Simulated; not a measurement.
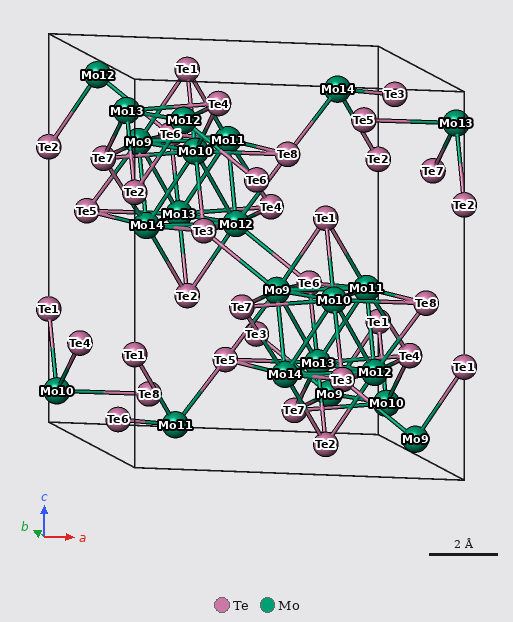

Figure 1. The input geometry of run A (ball-and-stick view of the cell 3 times as large as that of the calculation, set on its symmetry axes, seen slightly off an axis; atoms are numbered from 1 in the order of the input). An atom can appear more than once, as a periodic image. Near neighbours in the periodic cell (some may lie outside the picture): Te has 3 Mo at 2.73 Å; Te has 4 Mo at 2.72 to 2.82 Å; Mo has 4 Mo at 2.70 to 2.79 Å and 5 Te at 2.72 to 2.82 Å.

**What a change does: single-point calculation on Mo3Te4**

System: Mo3Te4 (14 atoms in the cell).
Method of run A: DFT r2SCAN, scalar-relativistic, plane waves, PAW, no spin polarisation.

The structure derives from an entry of the Crystallography Open Database. Text and figures count atoms from 1; the logs count them from 0 in places.

### The input, run A
```yaml
crystal:
  lattice:
    - [5.0895, 2.938424195, 3.8913333333]
    - [-5.0895, 2.938424195, 3.8913333333]
    - [0.0, -5.8768483901, 3.8913333333]
  atoms:
    - { symbol: Te, position: [0.29112, 0.29112, 0.29112] }
    - { symbol: Te, position: [0.70888, 0.70888, 0.70888] }
    - { symbol: Te, position: [0.87742, 0.61856, 0.24499] }
    - { symbol: Te, position: [0.24499, 0.87742, 0.61856] }
    - { symbol: Te, position: [0.61856, 0.24499, 0.87742] }
    - { symbol: Te, position: [0.12258, 0.38144, 0.75501] }
    - { symbol: Te, position: [0.75501, 0.12258, 0.38144] }
    - { symbol: Te, position: [0.38144, 0.75501, 0.12258] }
    - { symbol: Mo, position: [0.95521, 0.25991, 0.08152] }
    - { symbol: Mo, position: [0.08152, 0.95521, 0.25991] }
    - { symbol: Mo, position: [0.25991, 0.08152, 0.95521] }
    - { symbol: Mo, position: [0.04479, 0.74009, 0.91848] }
    - { symbol: Mo, position: [0.91848, 0.04479, 0.74009] }
    - { symbol: Mo, position: [0.74009, 0.91848, 0.04479] }
basis:
  ecutwfc: 500
kpoints:
  mp_grid: { grid: [3, 3, 3] }
hamiltonian:
  xc: r2scan
scf:
  occupations: { method: gaussian, width: 0.1 }
output:
  forces: true
  stress: true
  eigenvalues: true
```

Command:
```bash
dft run input.yaml --threads 4 --pin off --max-ram 10240MiB --backend cpu --events-out ev --progress --plain --runs-dir out
```

Hardware: 4 threads of Oxide Virtual Turin-like (Zen 5), 32 GiB of memory available, shared host.

### Output, shortened to warnings, some set-up lines, iterations and results (run A)
```
Basis set: ecut = 500 eV, 8901 PW (Γ), exchange–correlation on 216×216×216 points (64 copies of the dense FFT grid, shifted against one another)
Symmetry: 6 space group operations
k-points: 6 of 27
Initial density: superposition of atomic densities (neutral atoms: chi_scale 0, normalization atom), corrected by the library's trained network
[...]
SCF iter   1: F=—  HF=-85768.088171 eV  |F-HF|=—  |Δ(HF+E_count)|=         —  Δρ=8.28e-3  dr2=2.68e-1  dr2_τ=1.41e-1  ethr=1.77e-3  ⟨swp⟩=6.0  Hψ=2840  notcnv=0  defer=1
SCF iter   2: F=—  HF=-85768.230183 eV  |F-HF|=—  |Δ(HF+E_count)|=   1.42e-1  Δρ=3.48e-3  dr2=5.03e-2  dr2_τ=1.62e-2  ethr=1.27e-4  ⟨swp⟩=2.0  Hψ=1295  notcnv=0  defer=85
SCF iter   3: F=—  HF=-85768.220422 eV  |F-HF|=—  |Δ(HF+E_count)|=   9.76e-3  Δρ=1.44e-3  dr2=1.22e-2  dr2_τ=6.54e-4  ethr=2.37e-5  ⟨swp⟩=2.0  Hψ=1348  notcnv=0  defer=55
SCF iter   4: F=—  HF=-85768.217587 eV  |F-HF|=—  |Δ(HF+E_count)|=   2.84e-3  Δρ=4.10e-4  dr2=7.95e-4  dr2_τ=5.65e-5  ethr=5.74e-6  ⟨swp⟩=2.0  Hψ=1044  notcnv=0  defer=55
SCF iter   5: F=—  HF=-85768.217681 eV  |F-HF|=—  |Δ(HF+E_count)|=   9.41e-5  Δρ=9.60e-5  dr2=4.32e-5  dr2_τ=1.39e-6  ethr=3.75e-7  ⟨swp⟩=2.0  Hψ=889  notcnv=0  defer=55
SCF iter   6: F=—  HF=-85768.218110 eV  |F-HF|=—  |Δ(HF+E_count)|=   4.29e-4  Δρ=3.66e-5  dr2=4.85e-6  dr2_τ=2.46e-7  ethr=2.04e-8  ⟨swp⟩=2.0  Hψ=1335  notcnv=0  defer=55
SCF iter   7: F=—  HF=-85768.218110 eV  |F-HF|=—  |Δ(HF+E_count)|=   4.35e-7  Δρ=7.36e-6  dr2=1.34e-7  dr2_τ=1.04e-8  ethr=2.29e-9  ⟨swp⟩=2.0  Hψ=1285  notcnv=0  defer=55
SCF iter   8: F=-85768.218110 eV  HF=-85768.218110 eV  |F-HF|=1.37e-9  |Δ(HF+E_count)|=   7.69e-8  Δρ=1.62e-6  dr2=7.35e-9  dr2_τ=8.30e-10  ethr=4.72e-11  ⟨swp⟩=9.8  Hψ=2882  …
SCF 1 converged in 8 iterations: F = -85768.218110 eV  dr2 = 7.35e-9
SCF converged after 8 iterations
Free energy (F): -85768.218110 eV
Harris-Foulkes:  -85768.218110 eV  (|F-HF|=1.37e-9)
Internal energy: -85768.173453 eV  (E = F + TS)
E sigma→0 (E₀):  -85768.195781 eV
Entropy (-TS):   -0.044657 eV (-3.190 meV/atom)
Fermi energy:    12.103400 eV
--- Per-component energies (eV) ---
  E_band       = -2841.476113
  E_kinetic    = 4097.872941
  E_local      = -19356.771966  (includes V_loc(G=0)·N_el)
  E_nonlocal   = -1619.458360
  E_hartree    = 10161.885447
  E_xc         = -1995.768331
  E_vxc        = -2434.746604  (∫ρ·V_xc dr)
  E_paw        = -56801.493433  (= ΣΔE_a)
  E_vpaw       = -4008.211520  (= ΣTr[D̂ρ^β])
  E_aug_tail   = -0.000306  (compensation charges beyond the density's cutoff)
  E_vtau       = 156.067564  (kinetic-family band-sum trace: ∫τ·v_τ [+ j·A + Jᵃ·Aᵃ] dr)
  E_ewald      = -20255.391066
  E_core_change = 0.951622  (= ΣΔE_core)
  E_smearing   = -0.044657  (= −TS)
  E_closure    = -0.000000  (closes the sum)
  Σ components = -85768.218110   (vs F -85768.218110, Δ=0.00e0)
--- Forces (eV/Å), atoms counted from 1 ---
  atom   1  Te    -0.00000000    -0.00000000     0.07894539
  atom   2  Te    -0.00000000     0.00000000    -0.07894539
  atom   3  Te     0.02022562    -0.00754785     0.01614714
  atom   4  Te    -0.00357618     0.02128982     0.01614714
  atom   5  Te    -0.01664944    -0.01374198     0.01614714
  atom   6  Te    -0.02022562     0.00754785    -0.01614714
  atom   7  Te     0.00357618    -0.02128982    -0.01614714
  atom   8  Te     0.01664944     0.01374198    -0.01614714
  atom   9  Mo     0.35444785     0.01255072    -0.17578511
  atom  10  Mo    -0.18809316     0.30068548    -0.17578511
  atom  11  Mo    -0.16635468    -0.31323620    -0.17578511
  atom  12  Mo    -0.35444785    -0.01255072     0.17578511
  atom  13  Mo     0.18809316    -0.30068548     0.17578511
  atom  14  Mo     0.16635468     0.31323620     0.17578511
  max |Σ_I F_I| component: 5.55e-17 eV/Å
--- Stress (GPa, compression-positive) ---
        1.702091       0.000000       0.000000
       -0.000000       1.702091      -0.000000
        0.000000      -0.000000       2.023347
  P = ⅓ Tr σ = 1.8092 GPa (18.092 kbar)
```

Run B used a changed input.

### The two runs side by side

| quantity | run A | run B |
| --- | --- | --- |
| outcome | converged | converged |
| free energy per atom (eV) | −6126.3013 | −6126.3017 |
| energy per atom, smearing taken to zero (eV) | −6126.2997 | −6126.3005 |
| pressure (GPa) | 1.81 | 1.85 |
| largest force (eV/Å) | 0.396 | 0.449 |
| SCF iterations | 8 | 8 |
| irreducible k-points | 6 | 40 |
| plane waves at Γ | 8901 | 8901 |
| wall time (shared host) | 15 s | 61 s |

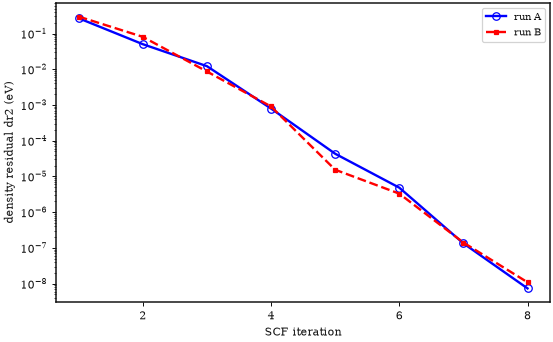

Figure 2. Convergence of the two runs: density residual dr2 against the SCF iteration. Run A takes 8 iterations in all, and run B takes 8.

What was changed in the input?

The change (lines with − go, lines with + come):
```diff
-  mp_grid: { grid: [3, 3, 3] }
+  mp_grid: { grid: [6, 6, 6] }
+  populations: true
```

The free energy of run B is 0.38 meV per atom lower, which measures how much it depends on this numerical setting. The largest force goes from 0.396 to 0.449 eV/Å. The number of SCF iterations is the same. The irreducible k-points go from 6 to 40. On the same kind of shared host run B took about 4.1 times as long.

### Output, shortened to warnings, some set-up lines, iterations and results (run B)
```
Basis set: ecut = 500 eV, 8901 PW (Γ), exchange–correlation on 216×216×216 points (64 copies of the dense FFT grid, shifted against one another)
Symmetry: 6 space group operations
k-points: 40 of 216
Initial density: superposition of atomic densities (neutral atoms: chi_scale 0, normalization atom), corrected by the library's trained network
[...]
SCF iter   1: F=—  HF=-85768.098290 eV  |F-HF|=—  |Δ(HF+E_count)|=         —  Δρ=8.46e-3  dr2=2.98e-1  dr2_τ=1.42e-1  ethr=1.77e-3  ⟨swp⟩=6.0  Hψ=18908  notcnv=0  defer=4
SCF iter   2: F=—  HF=-85768.241696 eV  |F-HF|=—  |Δ(HF+E_count)|=   1.43e-1  Δρ=4.23e-3  dr2=8.07e-2  dr2_τ=2.27e-2  ethr=1.41e-4  ⟨swp⟩=2.0  Hψ=8653  notcnv=0  defer=547
SCF iter   3: F=—  HF=-85768.224454 eV  |F-HF|=—  |Δ(HF+E_count)|=   1.72e-2  Δρ=1.26e-3  dr2=8.65e-3  dr2_τ=5.53e-4  ethr=3.80e-5  ⟨swp⟩=2.0  Hψ=9102  notcnv=0  defer=547
SCF iter   4: F=—  HF=-85768.222880 eV  |F-HF|=—  |Δ(HF+E_count)|=   1.57e-3  Δρ=3.83e-4  dr2=9.07e-4  dr2_τ=6.38e-5  ethr=4.08e-6  ⟨swp⟩=2.0  Hψ=6982  notcnv=0  defer=547
SCF iter   5: F=—  HF=-85768.222999 eV  |F-HF|=—  |Δ(HF+E_count)|=   1.19e-4  Δρ=7.77e-5  dr2=1.54e-5  dr2_τ=1.58e-6  ethr=4.28e-7  ⟨swp⟩=2.0  Hψ=5953  notcnv=0  defer=547
SCF iter   6: F=—  HF=-85768.223410 eV  |F-HF|=—  |Δ(HF+E_count)|=   4.11e-4  Δρ=3.04e-5  dr2=3.30e-6  dr2_τ=1.71e-7  ethr=7.28e-9  ⟨swp⟩=2.0  Hψ=9017  notcnv=0  defer=547
SCF iter   7: F=—  HF=-85768.223411 eV  |F-HF|=—  |Δ(HF+E_count)|=   4.36e-7  Δρ=7.25e-6  dr2=1.41e-7  dr2_τ=1.30e-8  ethr=1.56e-9  ⟨swp⟩=2.0  Hψ=8582  notcnv=0  defer=547
SCF iter   8: F=-85768.223411 eV  HF=-85768.223411 eV  |F-HF|=1.75e-10  |Δ(HF+E_count)|=   8.67e-8  Δρ=1.86e-6  dr2=1.09e-8  dr2_τ=1.12e-9  ethr=4.72e-11  ⟨swp⟩=11.4  …
SCF 1 converged in 8 iterations: F = -85768.223411 eV  dr2 = 1.09e-8
SCF converged after 8 iterations
Free energy (F): -85768.223411 eV
Harris-Foulkes:  -85768.223411 eV  (|F-HF|=1.75e-10)
Internal energy: -85768.189632 eV  (E = F + TS)
E sigma→0 (E₀):  -85768.206521 eV
Entropy (-TS):   -0.033779 eV (-2.413 meV/atom)
Fermi energy:    12.091365 eV
--- Per-component energies (eV) ---
  E_band       = -2841.697130
  E_kinetic    = 4097.818518
  E_local      = -19356.442198  (includes V_loc(G=0)·N_el)
  E_nonlocal   = -1619.545808
  E_hartree    = 10161.654167
  E_xc         = -1995.800651
  E_vxc        = -2434.779643  (∫ρ·V_xc dr)
  E_paw        = -56801.433908  (= ΣΔE_a)
  E_vpaw       = -4008.120622  (= ΣTr[D̂ρ^β])
  E_aug_tail   = -0.000306  (compensation charges beyond the density's cutoff)
  E_vtau       = 156.063124  (kinetic-family band-sum trace: ∫τ·v_τ [+ j·A + Jᵃ·Aᵃ] dr)
  E_ewald      = -20255.391066
  E_core_change = 0.951622  (= ΣΔE_core)
  E_smearing   = -0.033779  (= −TS)
  E_closure    = -0.000000  (closes the sum)
  Σ components = -85768.223411   (vs F -85768.223411, Δ=0.00e0)
--- Forces (eV/Å), atoms counted from 1 ---
  atom   1  Te     0.00000000    -0.00000000     0.07199175
  atom   2  Te    -0.00000000     0.00000000    -0.07199175
  atom   3  Te     0.00753097    -0.02095629     0.02694489
  atom   4  Te     0.01438319     0.01700016     0.02694489
  atom   5  Te    -0.02191417     0.00395613     0.02694489
  atom   6  Te    -0.00753097     0.02095629    -0.02694489
  atom   7  Te    -0.01438319    -0.01700016    -0.02694489
  atom   8  Te     0.02191417    -0.00395613    -0.02694489
  atom   9  Mo     0.39173037    -0.01703788    -0.21790795
  atom  10  Mo    -0.18110995     0.34776739    -0.21790795
  atom  11  Mo    -0.21062042    -0.33072951    -0.21790795
  atom  12  Mo    -0.39173037     0.01703788     0.21790795
  atom  13  Mo     0.18110995    -0.34776739     0.21790795
  atom  14  Mo     0.21062042     0.33072951     0.21790795
  max |Σ_I F_I| component: 1.11e-16 eV/Å
--- Stress (GPa, compression-positive) ---
        1.760505       0.000000       0.000000
       -0.000000       1.760505      -0.000000
        0.000000      -0.000000       2.031234
  P = ⅓ Tr σ = 1.8507 GPa (18.507 kbar)
--- Löwdin populations: 14 sites ---
  site symbol       q [e]
     0     Te     15.9788
     1     Te     15.9788
     2     Te     15.9396
     3     Te     15.9396
     4     Te     15.9396
     5     Te     15.9396
     6     Te     15.9396
     7     Te     15.9396
     8     Mo     13.9193
     9     Mo     13.9193
    10     Mo     13.9193
    11     Mo     13.9193
    12     Mo     13.9193
    13     Mo     13.9193
  spilling = 0.004193 (of n_electrons = 212.000000)
```
